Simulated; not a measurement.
# Geometry relaxation of Ni₃Si (part 2 of 4)

Ni₃Si (interface cell, 32 atoms in the cell); DFT PBE, scalar-relativistic, plane waves, PAW, no spin polarisation; cutoff 420 eV, 10×8×2 k-mesh, Gaussian smearing of 0.1 eV. The structure derives from an entry of the Crystallography Open Database. It belongs to a series of runs on one base structure; here: antiphase boundary on (1 1 0), shift by [0.5, 0, 0.5] of the cube.

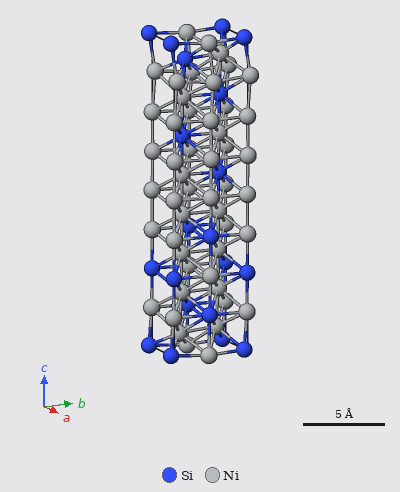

Figure 1. The geometry at step 7 of the log (ball-and-stick view of the cell of the calculation, seen slightly off an axis).

## Log, continued
```
SCF iter   1: F=—  HF=-145253.313553 eV  |F-HF|=—  |Δ(HF+E_count)|=         —  Δρ=1.35e-4  dr2=1.46e-6  ethr=2.84e-7  ⟨swp⟩=3.0  Hψ=101740  notcnv=0
preconditioner: auto → Kerker (q_TF=auto, 2.866 Å⁻¹)  [metal: Δε(μ)=0.001 eV  Ē_g=7.197 eV  σ=0.100 eV  W_gap=0.01  n_scr=144 (ndim 8)  ℏωp=32.9 eV  f_vac=0.000  D(μ)=18.57/eV (n_scr^D=176)]
SCF iter   2: F=—  HF=-145253.313729 eV  |F-HF|=—  |Δ(HF+E_count)|=   1.77e-4  Δρ=6.88e-5  dr2=4.21e-7  ethr=3.14e-10  ⟨swp⟩=2.0  Hψ=30627  notcnv=0
SCF iter   3: F=—  HF=-145253.313761 eV  |F-HF|=—  |Δ(HF+E_count)|=   3.16e-5  Δρ=1.95e-6  dr2=1.18e-8  ethr=9.08e-11  ⟨swp⟩=1.0  Hψ=16740  notcnv=0
SCF iter   4: F=—  HF=-145253.313761 eV  |F-HF|=—  |Δ(HF+E_count)|=  7.57e-10  Δρ=5.57e-7  dr2=6.83e-9  ethr=2.55e-12  ⟨swp⟩=2.0  Hψ=25007  notcnv=0
SCF iter   5: F=—  HF=-145253.313761 eV  |F-HF|=—  |Δ(HF+E_count)|=  4.66e-10  Δρ=3.80e-7  dr2=4.24e-9  ethr=1.47e-12  ⟨swp⟩=1.0  Hψ=16740  notcnv=0
SCF iter   6: F=-145253.313761 eV  HF=-145253.313761 eV  |F-HF|=5.82e-10  |Δ(HF+E_count)|=  1.46e-10  Δρ=3.90e-7  dr2=5.73e-10  ethr=1.00e-12  ⟨swp⟩=5.1  Hψ=80504  notcnv=0
SCF 7 converged in 6 iterations: F = -145253.313761 eV  dr2 = 5.73e-10
relax step   7: F+E_penalty+E_count = -145253.31376082 eV  Δ(F+E_penalty+E_count) = -2.481e-4 eV  max|allowed force component| = 7.571e-3 eV/Å  Δτ_max = 0.0000 Å  P = +0.514 GPa  Ω = 345.664 Å³  fix = [a, b, alpha, beta, gamma]  reactions: a +1.258, b +0.308 GPa; alpha +0.823 GPa/rad  stress off target by 2.52e-2 GPa on what of the cell is left free  SCF on the basis re-selected at this cell (its energy is not comparable with the rows above)  (6 SCF iters)
basis re-selected at this cell: Δ(F+E_penalty+E_count) = -2.481e-4 eV, ΔP = -0.001 GPa vs the last step (what re-selecting the basis moved, of the pressure what is left beyond the Pulay correction that the steps carried, after the strain that the cell walked since its last selection, with what the two solves' SCF thresholds leave and, on support functions, any second-order correction that the steps lacked; it is no measure of the basis error at this ecutwfc). This SCF's stress stands 2.52e-2 GPa from its target on what of the cell is left free (relax.cell.stress_tol is 1.00e-1 GPa) and its largest allowed force component is 7.57e-3 eV/Å (relax.f_tol is 2.00e-2 eV/Å): within both
SCF converged after 6 iterations
Free energy (F): -145253.313761 eV
Harris-Foulkes:  -145253.313761 eV  (|F-HF|=5.82e-10)
Internal energy: -145253.220893 eV  (E = F + TS)
E sigma→0 (E₀):  -145253.267327 eV
Entropy (-TS):   -0.092868 eV (-2.902 meV/atom)
Fermi energy:    17.501149 eV
--- Per-component energies (eV) ---
  E_band       = -6774.228058
  E_kinetic    = 7170.154613
  E_local      = -95352.617815  (includes V_loc(G=0)·N_el)
  E_nonlocal   = 15463.619895
  E_hartree    = 40826.337574
  E_xc         = -2504.382986
  E_vxc        = -3036.628999  (∫ρ·V_xc dr)
  E_paw        = -43238.415416  (= ΣΔE_a)
  E_vpaw       = -12671.447092  (= ΣTr[D̂ρ^β])
  E_aug_tail   = 0.012184  (compensation charges beyond the density's cutoff)
  E_ewald      = -67617.928941
  E_smearing   = -0.092868  (= −TS)
  E_closure    = 0.000000  (closes the sum)
  Σ components = -145253.313761   (vs F -145253.313761, Δ=0.00e0)
--- Forces (eV/Å), atoms counted from 1 ---
  atom   1  Si     0.00000000    -0.00227782    -0.00215903
  atom   2  Si     0.00000000     0.00071849     0.00143613
  atom   3  Ni     0.00000000    -0.00673863    -0.00053776
  atom   4  Ni     0.00000000    -0.00047235    -0.00730944
  atom   5  Ni     0.00000000     0.00026498     0.00393981
  atom   6  Ni     0.00000000     0.00159572     0.00489290
  atom   7  Ni     0.00000000     0.00218936    -0.00757128
  atom   8  Ni     0.00000000     0.00342257    -0.00177531
  atom   9  Si     0.00000000     0.00127464     0.00100988
  atom  10  Si     0.00000000    -0.00029172     0.00134554
  atom  11  Ni     0.00000000    -0.00038690    -0.00329679
  atom  12  Ni     0.00000000     0.00200863     0.00017318
  atom  13  Ni     0.00000000    -0.00248282    -0.00029347
  atom  14  Ni     0.00000000     0.00179965     0.00111498
  atom  15  Ni     0.00000000    -0.00112727     0.00060847
  atom  16  Ni     0.00000000    -0.00087415    -0.00070126
  atom  17  Ni     0.00000000    -0.00179965    -0.00111498
  atom  18  Ni     0.00000000     0.00248282     0.00029347
  atom  19  Ni     0.00000000     0.00087415     0.00070126
  atom  20  Ni     0.00000000     0.00112727    -0.00060847
  atom  21  Si     0.00000000     0.00029172    -0.00134554
  atom  22  Si     0.00000000    -0.00127464    -0.00100988
  atom  23  Ni     0.00000000    -0.00200863    -0.00017318
  atom  24  Ni     0.00000000     0.00038690     0.00329679
  atom  25  Ni     0.00000000    -0.00159572    -0.00489290
  atom  26  Ni     0.00000000    -0.00026498    -0.00393981
  atom  27  Ni     0.00000000    -0.00342257     0.00177531
  atom  28  Ni     0.00000000    -0.00218936     0.00757128
  atom  29  Si     0.00000000    -0.00071849    -0.00143613
  atom  30  Si     0.00000000     0.00227782     0.00215903
  atom  31  Ni     0.00000000     0.00047235     0.00730944
  atom  32  Ni     0.00000000     0.00673863     0.00053776
  max |Σ_I F_I| component: 8.67e-19 eV/Å
--- Stress (GPa, compression-positive) ---
        1.258061      -0.000000      -0.000000
       -0.000000       0.307928      -0.822929
       -0.000000      -0.822929      -0.025194
  P = ⅓ Tr σ = 0.5136 GPa (5.136 kbar)
--- Band table (eV; the first three rows and the last of 60) ---
  k-point 0: bands = ["-85.8946", "-85.8869", "-85.8324", "-85.8324", "-85.7328", "-85.7328", "-85.6958", "-85.6956", "-85.6760", "-85.6759", ... 69 levels left out ..., "-45.9724", "-45.9678", "-45.9575", "-45.9544", "-45.9538", "-45.9468", "-45.9438", "-45.9389", "-45.9341", "-45.9232", "-45.9126", "-45.9112", "-45.9108", "-45.8951", "-45.8888", "-45.8831", "-45.8646", "5.1636", "5.8552", "5.9042", "6.8385", "6.9250", "8.1978", "8.2858", "9.2899", "10.9249", "11.2090", "11.2385", "11.5502",
      "11.6818", "11.8747", "11.9729", "12.1667", "12.2333", "12.4609", "12.4837", "12.6428", "12.8377", "12.9336", "12.9355", "13.2696", "13.3288", "13.3339", "13.3947", "13.3983", "13.4775", "13.5367", "13.5968", "13.6046", "13.6801", "13.6806", "13.7848", "13.7885", "13.8324", "13.8943", "13.9064", "13.9068", "13.9143", "13.9558", "13.9787", "14.0057", "14.0423", "14.1133", "14.1732", "14.2159", "14.2280", "14.4602", "14.5390", "14.5434",
      "14.5463", "14.6495", "14.6572", "14.7442", "14.8037", "14.8127", "14.8537", "14.8969", "14.9196", "15.0235", "15.1104", "15.1330", "15.1414", "15.2036", "15.2038", "15.2968", "15.3419", "15.3828", "15.5021", "15.5406", "15.5500", "15.5710", "15.6035", "15.6653", "15.6857", "15.6971", "15.8181", "15.8390", "15.8922", "15.9071", "15.9290", "15.9303", "15.9683", "15.9736", "16.0217", "16.0467", "16.0633", "16.0792", "16.1124", "16.1185",
      "16.1442", "16.1720", "16.1925", "16.1965", "16.2440", "16.2559", "16.2821", "16.3101", "16.3361", "16.3405", "16.3941", "16.4227", "16.4782", "16.4943", "16.4944", "16.5142", "16.5566", "16.6191", "16.6286", "16.6598", "16.6928", "16.7280", "16.7332", "16.7664", "16.7914", "16.8052", "16.8209", "16.8268", "16.8356", "16.8814", "16.8995", "16.9268", "16.9384", "17.0008", "17.0062", "17.0136", "17.0562", "17.1581", "17.1828", "17.2208",
      "17.2360", "17.2908", "17.3920", "17.4537", "17.5160", "17.6367", "17.7583", "17.8283", "18.0284", "18.0370", "18.1427", "18.1528", "18.2160", "18.2718", "18.3133", "18.3913", "18.9678", "19.1802", "19.8984", "20.0795", "20.9759", "21.7790", "21.7978", "21.8947", "21.9591", "22.4911", "22.6392", "22.9743", "23.1176", "23.2009", "23.2994", "23.4843", "23.5687", "23.6706", "24.1872", "24.4010", "24.5220", "24.5679", "24.5784", "24.7768",
      "24.9875", "25.0477", "25.3556", "25.4870", "25.5025", "25.7206", "25.8832", "26.0861", "26.2512", "26.3688", "26.4648"]
  k-point 1: bands = ["-85.8946", "-85.8869", "-85.8324", "-85.8324", "-85.7328", "-85.7328", "-85.6958", "-85.6956", "-85.6760", "-85.6759", ... 69 levels left out ..., "-45.9724", "-45.9676", "-45.9578", "-45.9538", "-45.9532", "-45.9468", "-45.9450", "-45.9389", "-45.9337", "-45.9232", "-45.9124", "-45.9112", "-45.9110", "-45.8951", "-45.8888", "-45.8831", "-45.8646", "5.1666", "5.7419", "6.1174", "6.4872", "7.3562", "7.7571", "8.5950", "9.2396", "10.9144", "11.1688", "11.2817", "11.6091",
      "11.6926", "11.8005", "12.0088", "12.0402", "12.2961", "12.4793", "12.5702", "12.5929", "12.8454", "12.8458", "13.0307", "13.2695", "13.3022", "13.3047", "13.3844", "13.4216", "13.5179", "13.5483", "13.5601", "13.5659", "13.7084", "13.7512", "13.7609", "13.7700", "13.8075", "13.8930", "13.8985", "13.9052", "13.9440", "13.9547", "13.9609", "13.9888", "14.0597", "14.1075", "14.1991", "14.2183", "14.2237", "14.4182", "14.5125", "14.5650",
      "14.5736", "14.6793", "14.7037", "14.7395", "14.7461", "14.7513", "14.8375", "14.9518", "14.9898", "15.0394", "15.0491", "15.1313", "15.1660", "15.1810", "15.1900", "15.2896", "15.3427", "15.3545", "15.4581", "15.5091", "15.5697", "15.5936", "15.6597", "15.6878", "15.7136", "15.7493", "15.7905", "15.8246", "15.9136", "15.9140", "15.9294", "15.9392", "15.9457", "15.9517", "15.9771", "16.0103", "16.0725", "16.0879", "16.1186", "16.1200",
      "16.1421", "16.1452", "16.1915", "16.1937", "16.2475", "16.2843", "16.3050", "16.3069", "16.3216", "16.3643", "16.3712", "16.4262", "16.4786", "16.5041", "16.5091", "16.5734", "16.5907", "16.6245", "16.6356", "16.6500", "16.6550", "16.6556", "16.6816", "16.7670", "16.8036", "16.8038", "16.8154", "16.8198", "16.8622", "16.8670", "16.9065", "16.9170", "16.9579", "16.9788", "16.9866", "17.0258", "17.0476", "17.1987", "17.2043", "17.2117",
      "17.2181", "17.2782", "17.4564", "17.4921", "17.6613", "17.6801", "17.7186", "17.7309", "17.8669", "18.0207", "18.0383", "18.1416", "18.1533", "18.2730", "18.2949", "18.5791", "19.0358", "19.1533", "20.0804", "20.4484", "20.8645", "21.0009", "21.0158", "22.4946", "22.4950", "22.6806", "22.8014", "23.0075", "23.2405", "23.2627", "23.4256", "23.4610", "23.6285", "23.6749", "23.7686", "24.0622", "24.1727", "24.4788", "24.8821", "24.8895",
      "24.9622", "25.0109", "25.3960", "25.4626", "25.5251", "25.6879", "25.8395", "25.9505", "26.0448", "26.4581", "26.4843"]
  k-point 2: bands = ["-85.8945", "-85.8869", "-85.8324", "-85.8323", "-85.7328", "-85.7327", "-85.6958", "-85.6957", "-85.6757", "-85.6757", ... 69 levels left out ..., "-45.9690", "-45.9658", "-45.9566", "-45.9549", "-45.9534", "-45.9470", "-45.9442", "-45.9393", "-45.9343", "-45.9244", "-45.9149", "-45.9124", "-45.9118", "-45.8977", "-45.8912", "-45.8850", "-45.8684", "5.2512", "5.9437", "5.9891", "6.9115", "6.9873", "8.1815", "8.2536", "9.0492", "10.6746", "10.7601", "11.1964", "11.3831",
      "11.4690", "11.5278", "11.9632", "12.2571", "12.3437", "12.4214", "12.6614", "12.8028", "12.8336", "12.9931", "13.1696", "13.2410", "13.2634", "13.3178", "13.4196", "13.4914", "13.5446", "13.5909", "13.6101", "13.6544", "13.6747", "13.7435", "13.7692", "13.7897", "13.8378", "13.8778", "13.9047", "13.9240", "13.9341", "13.9613", "13.9991", "14.0494", "14.1164", "14.1531", "14.1684", "14.2222", "14.3010", "14.4200", "14.5120", "14.5598",
      "14.5934", "14.6548", "14.6865", "14.6895", "14.7321", "14.7934", "14.8992", "14.9047", "14.9609", "15.0810", "15.1059", "15.1086", "15.2164", "15.2243", "15.2337", "15.3372", "15.3412", "15.3887", "15.4461", "15.4670", "15.4941", "15.5237", "15.5602", "15.6455", "15.6888", "15.7152", "15.7247", "15.7723", "15.8004", "15.8207", "15.8264", "15.8660", "15.8837", "15.9365", "15.9707", "15.9842", "16.0215", "16.0515", "16.0547", "16.1145",
      "16.1230", "16.1615", "16.1760", "16.1806", "16.2370", "16.2475", "16.2593", "16.3350", "16.3561", "16.3807", "16.3828", "16.3991", "16.4382", "16.4869", "16.5059", "16.5082", "16.5434", "16.5653", "16.6333", "16.6646", "16.6684", "16.6987", "16.7051", "16.7438", "16.7831", "16.7856", "16.8262", "16.8373", "16.8534", "16.8782", "16.9010", "16.9061", "16.9506", "16.9597", "17.0582", "17.0830", "17.1227", "17.1566", "17.2101", "17.2321",
      "17.2736", "17.3656", "17.4042", "17.4890", "17.6337", "17.7070", "17.7134", "17.8578", "18.2305", "18.3009", "18.3598", "18.3709", "18.3864", "18.4615", "18.5466", "18.9294", "19.0424", "19.3346", "20.0004", "20.1790", "20.9433", "21.7742", "21.8342", "21.9368", "21.9774", "22.4556", "22.6201", "22.7977", "22.9700", "23.1922", "23.2686", "23.4533", "23.5095", "23.6755", "23.9425", "24.1590", "24.1944", "24.2486", "24.7319", "24.9401",
      "24.9514", "25.1256", "25.1512", "25.2269", "25.3439", "25.4473", "25.6014", "25.8993", "26.0998", "26.1877", "26.3417"]
  k-point 59: bands = ["-85.8899", "-85.8899", "-85.8325", "-85.8325", "-85.7313", "-85.7313", "-85.6968", "-85.6968", "-85.6687", "-85.6687", ... 69 levels left out ..., "-45.9757", "-45.9545", "-45.9545", "-45.9431", "-45.9431", "-45.9364", "-45.9364", "-45.9316", "-45.9316", "-45.9226", "-45.9226", "-45.9110", "-45.9110", "-45.8902", "-45.8902", "-45.8884", "-45.8884", "8.4197", "8.4197", "8.6762", "8.6762", "8.8206", "8.8206", "8.9221", "8.9221", "10.6721", "10.6721", "11.0241", "11.0241",
      "11.1132", "11.1132", "11.1792", "11.1792", "11.6091", "11.6091", "11.8376", "11.8376", "12.1627", "12.1627", "12.8683", "12.8683", "13.0270", "13.0270", "13.4317", "13.4317", "13.5068", "13.5068", "13.5872", "13.5872", "13.6569", "13.6569", "13.9112", "13.9112", "14.0191", "14.0191", "14.1953", "14.1953", "14.2773", "14.2773", "14.3728", "14.3728", "14.5425", "14.5425", "14.5938", "14.5938", "14.6292", "14.6292", "14.6621", "14.6621",
      "14.7260", "14.7260", "14.7606", "14.7606", "14.7665", "14.7665", "14.8008", "14.8008", "14.8225", "14.8225", "14.8889", "14.8889", "15.0117", "15.0117", "15.0709", "15.0709", "15.1550", "15.1550", "15.2089", "15.2089", "15.2233", "15.2233", "15.2755", "15.2755", "15.3246", "15.3246", "15.4446", "15.4446", "15.7456", "15.7456", "15.7698", "15.7698", "15.8271", "15.8271", "15.8401", "15.8401", "15.9055", "15.9055", "15.9318", "15.9318",
      "15.9403", "15.9403", "15.9989", "15.9989", "16.0402", "16.0402", "16.0654", "16.0654", "16.0982", "16.0982", "16.1488", "16.1488", "16.2314", "16.2314", "16.2659", "16.2659", "16.2862", "16.2862", "16.3303", "16.3303", "16.3505", "16.3505", "16.3847", "16.3847", "16.4217", "16.4217", "16.4674", "16.4674", "16.5132", "16.5132", "16.5849", "16.5849", "16.6179", "16.6179", "16.6884", "16.6884", "16.9330", "16.9330", "17.0147", "17.0147",
      "17.1275", "17.1275", "17.1410", "17.1410", "17.7482", "17.7482", "17.9497", "17.9497", "18.1364", "18.1364", "18.1423", "18.1423", "18.2895", "18.2895", "18.4657", "18.4657", "18.5535", "18.5535", "18.7606", "18.7606", "20.3425", "20.3425", "20.6401", "20.6401", "21.3604", "21.3604", "21.4949", "21.4949", "23.0213", "23.0213", "23.2076", "23.2076", "23.5287", "23.5287", "23.8154", "23.8154", "24.2164", "24.2164", "24.5201", "24.5201",
      "24.6693", "24.6693", "24.9024", "24.9024", "25.1540", "25.1540", "25.6972", "25.6972", "25.8441", "25.8441", "26.2502"]
```

Run time: the PBE cell relaxation behind this (32 atoms in its input) took 8.8 min (wall time) on 4 threads of Intel Xeon 6975P-C (Granite Rapids), with a peak memory of 5 GiB. The command was `dft run input.yaml --threads 4 --pin off --max-ram 11264MiB --backend cpu --events-out ev --progress --plain --runs-dir out`. The host was shared, so the time is rough. The program was a development build.
